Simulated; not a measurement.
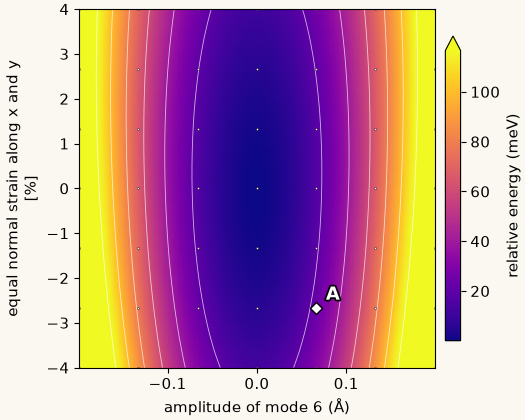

Li (Fm-3m, No. 225; 2 atoms in the cell). The energy is mapped over a normal mode and a strain (zone-centre modes of the 2-atom cell of this scan, which folds in the wave vector (0, 1/2, 1/2) of the primitive cell) (x, y and z along the cube axes). First axis: amplitude of mode 6 (386 cm⁻¹), largest displacement in the unstrained cell. Second axis: equal normal strain along x and y. Nothing is relaxed (the pattern is fixed in fractional coordinates). Grid: 7 × 7 points; 28 points were computed and 21 follow by symmetry. Points are written as (first, second). Energies: meV per cell, counted from the lowest grid point. Theory: DFT PBEsol+D3(BJ), scalar-relativistic, plane waves, PAW. Settings: cutoff 520 eV, k-mesh 16×16×10 in the order of the run's cell vectors, gaussian smearing 0.15 eV, no spin polarisation.

Drawn: a smooth colour map with a few white contour lines, dots at the grid points, one colour for all values above the top of the scale, the point A. Between grid points the surface is interpolated.

**Is A at rest? If not, where is it pushed?**

A, at (0.066 Å, −2.67 %), is not a stationary point. The computed force is 540 meV for each Å towards smaller values of the first coordinate and 4.8 meV for each 1 % towards larger values of the second coordinate.

The run behind this (2 atoms in its input) needed 6.6 min (wall time) on one thread of Arm Neoverse N1. Launch command: `dft run input.yaml --threads 1 --pin off --max-ram 2048MiB --backend cpu --events-out ev --progress --plain --runs-dir out`. The host was shared with other jobs. The program was a development build.
